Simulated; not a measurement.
## Ga$_{2}$As$_{2}$H: geometry relaxation (part 4 of 4)

The same run, continued: Ga$_{2}$As$_{2}$H (slab, 5 atoms in the cell); DFT PBE, scalar-relativistic, plane waves, PAW, PAW set soft_1, spin-polarised; cutoff 420 eV, 7×7×1 k-mesh, Gaussian smearing of 0.05 eV, collinear spins. The structure derives from an entry of the Crystallography Open Database. The input holds or restrains some coordinates.

Geometry of the input (Å; fractional positions):
```
4.0630  0.0000  0.0000
0.0000  4.0630  0.0000
0.0000  0.0000  19.8905
As 0.0000  0.5000  0.2011
Ga 0.5000  0.5000  0.2733
As 0.5000  0.0000  0.3511
Ga 0.0000  0.0000  0.4218
H  0.5000  0.5000  0.4138
```

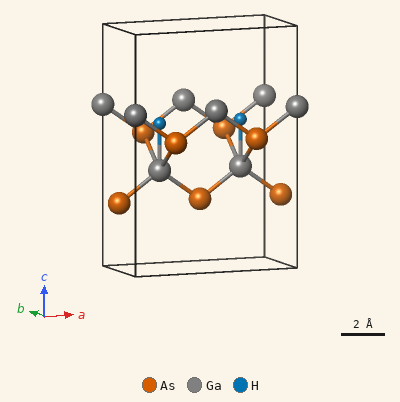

*The geometry at step 4 of the log (ball-and-stick view of the 2 × 1 repeat of the cell, with the vacuum cut short, seen slightly off an axis).*

### Output, continued
```
Per-site moments (μB) at R_I (Å): [(-1.7384231705678053e-6, 1.0263186772635018), (5.5776041417135046e-8, 0.7619292028152372), (-1.3497523062954656e-6, 0.8470727185909943), (-7.731543789795228e-9, 1.0193254582665643), (-1.145447542983732e-6, 0.7619292028152372)]
Free energy (F): -17291.502395 eV
Harris-Foulkes:  -17291.502395 eV  (|F-HF|=1.56e-10)
Internal energy: -17291.499461 eV  (E = F + TS)
E sigma→0 (E₀):  -17291.500928 eV
Entropy (-TS):   -0.002935 eV (-0.587 meV/atom)
Fermi energy:    -1.197860 eV
Dipole field:    D = 0.039025 V/Å  (p = 0.070813 e·Å, saw-weighted, corrected)
Work function:   Φ+ = 4.4880 eV   Φ− = 5.2642 eV
Levels:          The Fermi level and band energies are counted from a zero that moves with the ramp; work functions are not
--- Per-component energies (eV) ---
  E_band       = -1159.041527
  E_kinetic    = 425.831890
  E_local      = -37343.908011  (includes V_loc(G=0)·N_el)
  E_nonlocal   = -978.749547
  E_hartree    = 19012.016922
  E_xc         = -273.583654
  E_vxc        = -266.587667  (∫ρ·V_xc dr)
  E_paw        = -7999.545002  (= ΣΔE_a)
  E_vpaw       = -1019.715847  (= ΣTr[D̂ρ^β])
  E_aug_tail   = -0.001319  (compensation charges beyond the density's cutoff)
  E_efield     = 0.001382  (sawtooth field / dipole correction)
  E_vefield    = 0.055100  (∫n·V_field dr)
  E_ewald      = 9866.437879
  E_smearing   = -0.002935  (= −TS)
  E_closure    = 0.000000  (closes the sum)
  Σ components = -17291.502395   (vs F -17291.502395, Δ=0.00e0)
--- Forces (eV/Å), atoms counted from 1 ---
  atom   1  As     0.00000000     0.00000000     0.75126568
  atom   2  Ga     0.00000000     0.00000000    -1.46533841
  atom   3  As     0.00000000     0.00000000    -0.17813136
  atom   4  Ga     0.00000000     0.00000000     0.89926668
  atom   5  H      0.00000000     0.00000000    -0.00705137
  max |Σ_I F_I| component: 1.12e-5 eV/Å
--- Band table (eV; the first three rows and the last of 32) ---
  k-point 0 ↑: bands = ["-37.1092", "-37.1019", "-37.0202", "-36.9560", "-36.9416", "-36.3186", "-36.3058", "-36.2933", "-36.2620", "-36.2560", "-16.1761", "-16.0666", "-16.0614", "-16.0547", "-16.0345", "-16.0194", "-16.0045", "-15.9730", "-15.9515", "-15.9017", "-13.8429", "-11.5446", "-7.2064", "-4.2160", "-3.6860", "-3.6452", "-3.4954", "-1.8993", "-1.0391", "-0.6636", "0.4097", "1.1174", "2.4953", "3.1621", "3.4145"]
  k-point 1 ↑: bands = ["-37.1088", "-37.1019", "-37.0203", "-36.9560", "-36.9415", "-36.3185", "-36.3058", "-36.2934", "-36.2620", "-36.2560", "-16.1765", "-16.0693", "-16.0623", "-16.0511", "-16.0439", "-16.0191", "-15.9970", "-15.9709", "-15.9515", "-15.9029", "-13.6921", "-11.5087", "-7.2703", "-5.8474", "-3.7504", "-3.3972", "-1.8896", "-1.8391", "-1.2082", "-0.6217", "0.5629", "0.8462", "1.8444", "3.2859", "3.5092"]
  k-point 2 ↑: bands = ["-37.1080", "-37.1021", "-37.0204", "-36.9560", "-36.9414", "-36.3181", "-36.3059", "-36.2934", "-36.2620", "-36.2560", "-16.1785", "-16.0725", "-16.0644", "-16.0599", "-16.0409", "-16.0185", "-15.9898", "-15.9651", "-15.9515", "-15.9054", "-13.2739", "-11.4595", "-8.1571", "-6.3799", "-3.6270", "-3.1423", "-2.5878", "-1.8935", "-0.7755", "-0.0708", "0.6493", "1.1553", "2.0067", "3.3917", "3.7178"]
  k-point 15 ↓: bands = ["-37.1071", "-37.1022", "-37.0207", "-36.9564", "-36.9404", "-36.3174", "-36.3061", "-36.2935", "-36.2623", "-36.2553", "-16.1586", "-16.1054", "-16.0816", "-16.0660", "-16.0314", "-16.0164", "-15.9932", "-15.9630", "-15.9169", "-15.9157", "-12.1167", "-10.6998", "-9.1801", "-7.2744", "-5.6608", "-4.3006", "-2.6198", "-2.2131", "-1.3944", "-0.9494", "0.2887", "1.8880", "3.2221", "3.8325", "4.5216"]
--- Relaxed structure (7 steps of the walk, 7 accepted, 0 SCFs on fresh bases) ---
  F+E_penalty+E_count = -17291.50239536 eV   max|allowed force component| = 7.051e-3 eV/Å
  atoms:
    - { symbol: As, position: [0.0, 0.5, 0.20110104169999998] }
    - { symbol: Ga, position: [0.5, 0.5, 0.2733201266] }
    - { symbol: As, position: [0.5, 0.0, 0.35110196799999993] }
    - { symbol: Ga, position: [0.0, 0.0, 0.4218345051] }
    - { symbol: H, position: [0.5, 0.5, 0.36618361532790716] }
--- Löwdin populations: 5 sites ---
  site symbol       q [e]    m [muB]
     0     As     15.0133    -0.0000
     1     Ga     12.9818     0.0000
     2     As     14.9357    -0.0000
     3     Ga     12.9252     0.0000
     4      H      1.0113    -0.0000
  spilling = 0.002328 (of n_electrons = 57.000000)
```

### File populations.tsv
```
# site	symbol	l	j	q_up	q_dn
# orbitals = lowdin
# n_electrons = 57.000000
# spilling = 0.002328
0	As	0_4S	-	0.868315	0.868315
0	As	1_4P	-	1.638477	1.638481
0	As	2_3D	-	4.999850	4.999850
1	Ga	0_4S	-	0.583914	0.583913
1	Ga	1_4P	-	0.911983	0.911982
1	Ga	2_3D	-	4.994985	4.994985
2	As	0_4S	-	0.796800	0.796800
2	As	1_4P	-	1.671374	1.671378
2	As	2_3D	-	4.999689	4.999689
3	Ga	0_4S	-	0.796658	0.796659
3	Ga	1_4P	-	0.668300	0.668299
3	Ga	2_3D	-	4.997664	4.997664
4	H	0_1S	-	0.505648	0.505649
```

### Trajectory as extended XYZ (Å, eV, eV/Å), 7 frames, from step=1 to step=7
```
5
Lattice="4.0630 0.0000 0.0000 0.0000 4.0630 0.0000 0.0000 0.0000 19.8905" Properties=species:S:1:pos:R:3:forces:R:3 step=1 energy=-17291.03291
As    0.0000    2.0315    4.0000    0.0000   0.0000   0.7297
Ga    2.0315    2.0315    5.4365    0.0000   0.0000  -0.9060
As    2.0315    0.0000    6.9836    0.0000   0.0000   0.0855
Ga    0.0000    0.0000    8.3905    0.0000   0.0000   0.4339
H     2.0315    2.0315    8.2305    0.0000   0.0000  -0.3431
5
Lattice="4.0630 0.0000 0.0000 0.0000 4.0630 0.0000 0.0000 0.0000 19.8905" Properties=species:S:1:pos:R:3:forces:R:3 step=2 energy=-17291.11887
As    0.0000    2.0315    4.0000    0.0000   0.0000   0.7749
Ga    2.0315    2.0315    5.4365    0.0000   0.0000  -1.0727
As    2.0315    0.0000    6.9836    0.0000   0.0000   0.2621
Ga    0.0000    0.0000    8.3905    0.0000   0.0000   0.5545
H     2.0315    2.0315    8.0355    0.0000   0.0000  -0.5189
5
Lattice="4.0630 0.0000 0.0000 0.0000 4.0630 0.0000 0.0000 0.0000 19.8905" Properties=species:S:1:pos:R:3:forces:R:3 step=3 energy=-17291.23116
As    0.0000    2.0315    4.0000    0.0000   0.0000   0.8260
Ga    2.0315    2.0315    5.4365    0.0000   0.0000  -1.1566
As    2.0315    0.0000    6.9836    0.0000   0.0000   0.2865
Ga    0.0000    0.0000    8.3905    0.0000   0.0000   0.6970
H     2.0315    2.0315    7.8405    0.0000   0.0000  -0.6529
5
Lattice="4.0630 0.0000 0.0000 0.0000 4.0630 0.0000 0.0000 0.0000 19.8905" Properties=species:S:1:pos:R:3:forces:R:3 step=4 energy=-17291.36224
As    0.0000    2.0315    4.0000    0.0000   0.0000   0.8415
Ga    2.0315    2.0315    5.4365    0.0000   0.0000  -1.1837
As    2.0315    0.0000    6.9836    0.0000   0.0000   0.1607
Ga    0.0000    0.0000    8.3905    0.0000   0.0000   0.8137
H     2.0315    2.0315    7.6455    0.0000   0.0000  -0.6321
5
Lattice="4.0630 0.0000 0.0000 0.0000 4.0630 0.0000 0.0000 0.0000 19.8905" Properties=species:S:1:pos:R:3:forces:R:3 step=5 energy=-17291.46526
As    0.0000    2.0315    4.0000    0.0000   0.0000   0.8116
Ga    2.0315    2.0315    5.4365    0.0000   0.0000  -1.2545
As    2.0315    0.0000    6.9836    0.0000   0.0000  -0.0336
Ga    0.0000    0.0000    8.3905    0.0000   0.0000   0.8731
H     2.0315    2.0315    7.4505    0.0000   0.0000  -0.3966
5
Lattice="4.0630 0.0000 0.0000 0.0000 4.0630 0.0000 0.0000 0.0000 19.8905" Properties=species:S:1:pos:R:3:forces:R:3 step=6 energy=-17291.50129
As    0.0000    2.0315    4.0000    0.0000   0.0000   0.7385
Ga    2.0315    2.0315    5.4365    0.0000   0.0000  -1.5291
As    2.0315    0.0000    6.9836    0.0000   0.0000  -0.1969
Ga    0.0000    0.0000    8.3905    0.0000   0.0000   0.8997
H     2.0315    2.0315    7.2555    0.0000   0.0000   0.0879
5
Lattice="4.0630 0.0000 0.0000 0.0000 4.0630 0.0000 0.0000 0.0000 19.8905" Properties=species:S:1:pos:R:3:forces:R:3 step=7 energy=-17291.50239
As    0.0000    2.0315    4.0000    0.0000   0.0000   0.7513
Ga    2.0315    2.0315    5.4365    0.0000   0.0000  -1.4653
As    2.0315    0.0000    6.9836    0.0000   0.0000  -0.1781
Ga    0.0000    0.0000    8.3905    0.0000   0.0000   0.8993
H     2.0315    2.0315    7.2836    0.0000   0.0000  -0.0071
```

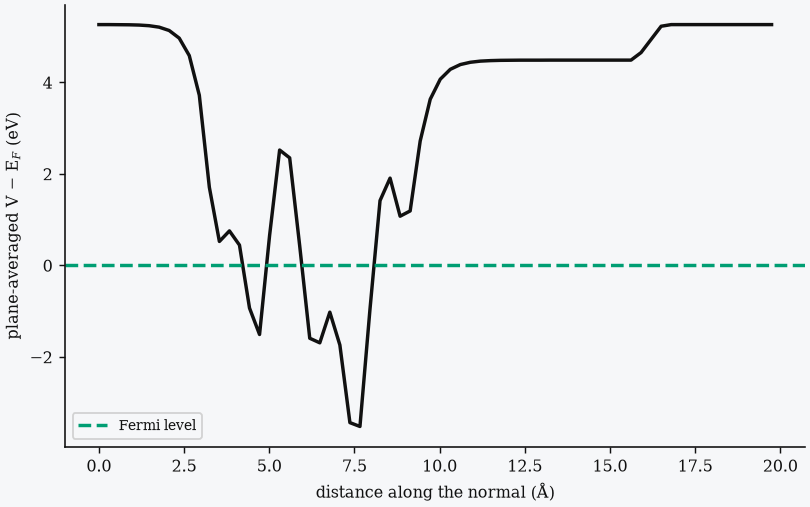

*Plane average of the electrostatic potential energy of an electron across the cell, from the Fermi level.*

The vacuum level lies 4.49 eV above the Fermi level on the upper side and 5.26 eV on the lower.

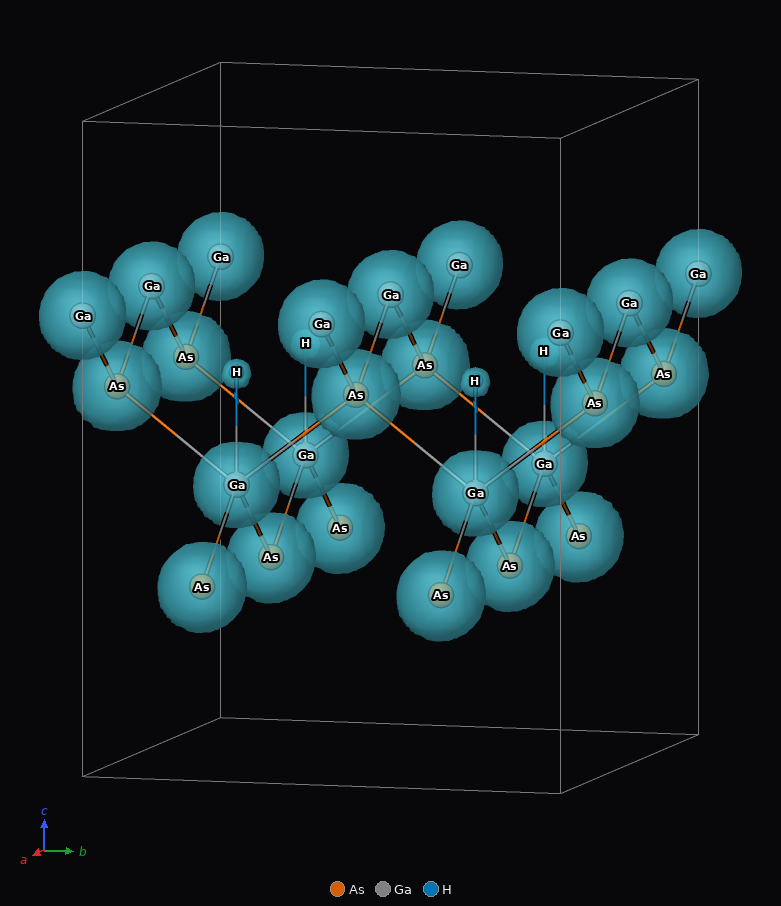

*Isosurface of the valence charge density (pseudo) at 1 e/Å³ (cyan), seen slightly off an axis. Sticks mark near contacts.*

At this value the density breaks into separate islands; it holds about 70 % of the electrons treated as valence (semicore included). It is pinched off along the Ga–H (1.85 Å), Ga–As (2.47 Å) and Ga–As (2.55 Å) contacts. On the grid the lowest density along these lines, outside the cores, is 0.39 e/Å³ (Ga–H, 1.85 Å), 0.46 e/Å³ (Ga–As, 2.47 Å) and 0.35 e/Å³ (Ga–As, 2.55 Å). In a PAW calculation such maps are meaningful between the atoms, not at the nuclei.

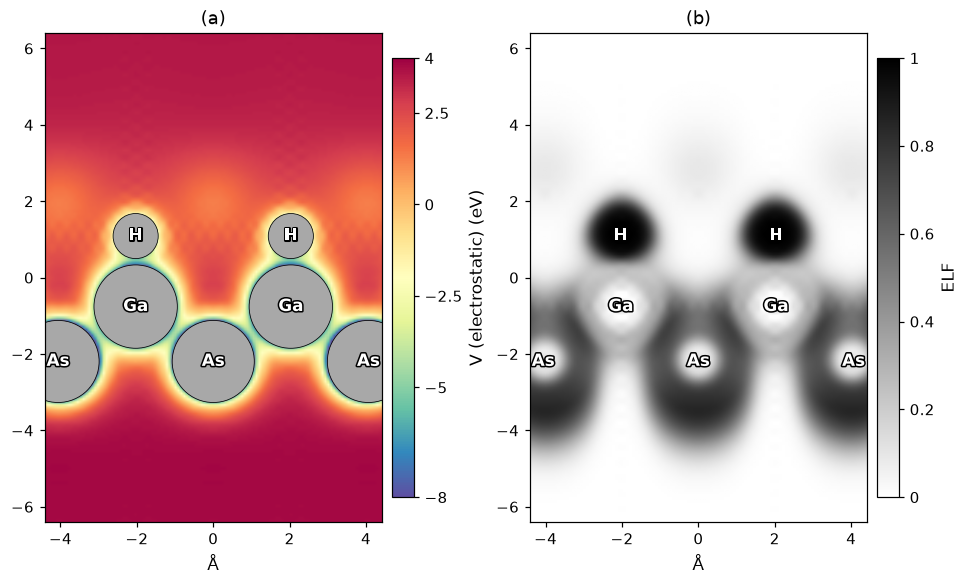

*(a) electrostatic potential (local pseudopotential plus Hartree) felt by an electron; (b) ELF on the (010) plane of the calculation cell, a cut from vacuum to vacuum. Grey discs, where drawn, cover atomic cores.*

Atoms in the plane: As, Ga and H. Ga–H (1.85 Å): the ELF climbs to about 1 towards the hydrogen, as it does in any bond to H. Ga–As (2.49 Å): the ELF is about 0.70 at the midpoint.

### Results in brief

- outcome: converged under the restraints of the input
- electrons treated: 57
- free energy: −17291.5024 eV
- work function, top face: 4.49 eV
- work function, bottom face: 5.26 eV
- Fermi energy: −1.198 eV
- gap on the k-point mesh: none (metallic)
- net moment of the cell: 0.00 μB
- integrated absolute moment: 0.00 μB
- final volume: 328.35 Å³
- work function (upper face): 4.49 eV
- largest force (length of the vector) at the end, held atoms and coordinates included: 1.465 eV/Å
- wall time: 4.2 min (CPU time 8.4 min)
- peak memory: 0.7 GiB

### Notes

Warnings of the run: starting moments were lost or changed; the exchange-correlation potential is rough where the density is thin.

Hardware: 2 threads of Arm Neoverse V2. The host was shared, and the program was a development build.
